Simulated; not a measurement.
Consider Rb2NaFeF6.

Space group Fm-3m; spin-polarised. Net moment 5.0 μB in the 10-atom cell of the calculation; other magnetic orders weren't tried.

```cif
data_structure
_symmetry_space_group_name_H-M 'P 1'
_symmetry_Int_Tables_number 1
_cell_length_a 8.4620
_cell_length_b 8.4620
_cell_length_c 8.4620
_cell_angle_alpha 90.000
_cell_angle_beta 90.000
_cell_angle_gamma 90.000
_cell_volume 605.93
loop_
_atom_site_label
_atom_site_type_symbol
_atom_site_fract_x
_atom_site_fract_y
_atom_site_fract_z
_atom_site_occupancy
Rb1 Rb 0.25000 0.25000 0.25000 1
Rb2 Rb 0.75000 0.75000 0.25000 1
Rb3 Rb 0.75000 0.25000 0.75000 1
Rb4 Rb 0.25000 0.75000 0.75000 1
Rb5 Rb 0.75000 0.25000 0.25000 1
Rb6 Rb 0.25000 0.75000 0.25000 1
Rb7 Rb 0.25000 0.25000 0.75000 1
Rb8 Rb 0.75000 0.75000 0.75000 1
Na1 Na 0.50000 0.00000 0.00000 1
Na2 Na 0.00000 0.50000 0.00000 1
Na3 Na 0.00000 0.00000 0.50000 1
Na4 Na 0.50000 0.50000 0.50000 1
Fe1 Fe 0.00000 0.00000 0.00000 1
Fe2 Fe 0.50000 0.50000 0.00000 1
Fe3 Fe 0.50000 0.00000 0.50000 1
Fe4 Fe 0.00000 0.50000 0.50000 1
F1 F 0.22840 0.00000 0.00000 1
F2 F 0.72840 0.50000 0.00000 1
F3 F 0.72840 0.00000 0.50000 1
F4 F 0.22840 0.50000 0.50000 1
F5 F 0.00000 0.22840 0.00000 1
F6 F 0.50000 0.72840 0.00000 1
F7 F 0.50000 0.22840 0.50000 1
F8 F 0.00000 0.72840 0.50000 1
F9 F 0.77160 0.00000 0.00000 1
F10 F 0.27160 0.50000 0.00000 1
F11 F 0.27160 0.00000 0.50000 1
F12 F 0.77160 0.50000 0.50000 1
F13 F 0.50000 0.27160 0.00000 1
F14 F 0.00000 0.77160 0.00000 1
F15 F 0.00000 0.27160 0.50000 1
F16 F 0.50000 0.77160 0.50000 1
F17 F 0.00000 0.00000 0.22840 1
F18 F 0.50000 0.50000 0.22840 1
F19 F 0.50000 0.00000 0.72840 1
F20 F 0.00000 0.50000 0.72840 1
F21 F 0.50000 0.00000 0.27160 1
F22 F 0.00000 0.50000 0.27160 1
F23 F 0.00000 0.00000 0.77160 1
F24 F 0.50000 0.50000 0.77160 1
```

Computed with DFT PBEsol, scalar-relativistic, plane waves, PAW.

**What makes up the frontier states of this crystal?**

It is gapped, with a Kohn–Sham gap of 1.5 eV on the k-point mesh.
The top of the valence band: F 2p (50 %) and Fe 3d (45 %) by Löwdin projection on a minimal orbital set; in space Fe about 50 %, F about 50 %, Na little and Rb little.
The bottom of the conduction band: Fe 3d (85 %) and F 2p (15 %) by Löwdin projection on a minimal orbital set; in space Fe about 75 %, F about 20 %, Rb little and Na little.

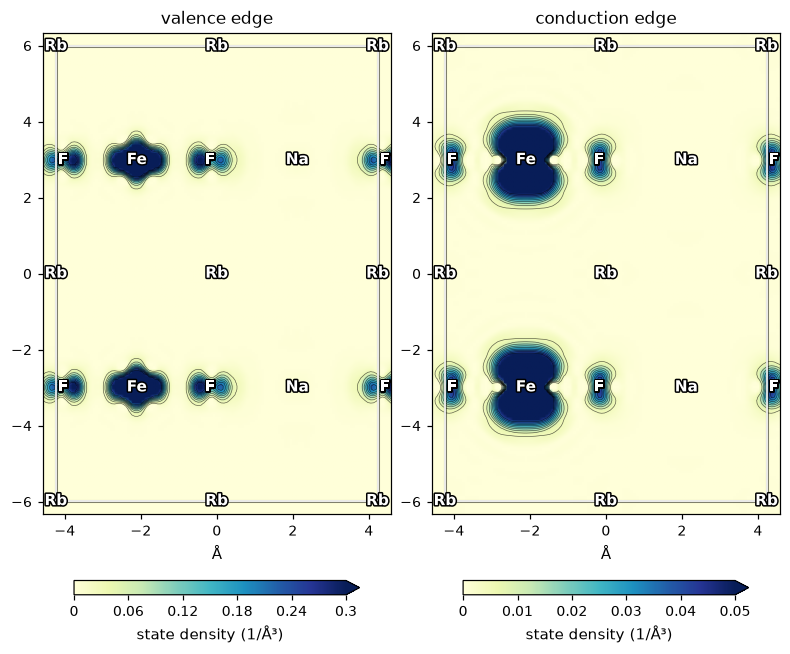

Computed densities of these states (windows −0.6 to 0.0 eV and +1.5 to +2.1 eV about the valence-band maximum) on the (101) plane of the conventional cell.

In a PAW calculation such maps are meaningful between the atoms, not at the nuclei.

Run times: of two timed runs behind this (inputs of 10 atoms), the shorter took 16 s of wall time and the longer 71 s, on 2 threads of Arm Neoverse N1. Launch command: `dft run input.yaml --threads 2 --pin off --max-ram 4096MiB --backend cpu --events-out ev --progress --plain --runs-dir out`. The hosts were shared with other jobs. The program was a development build.
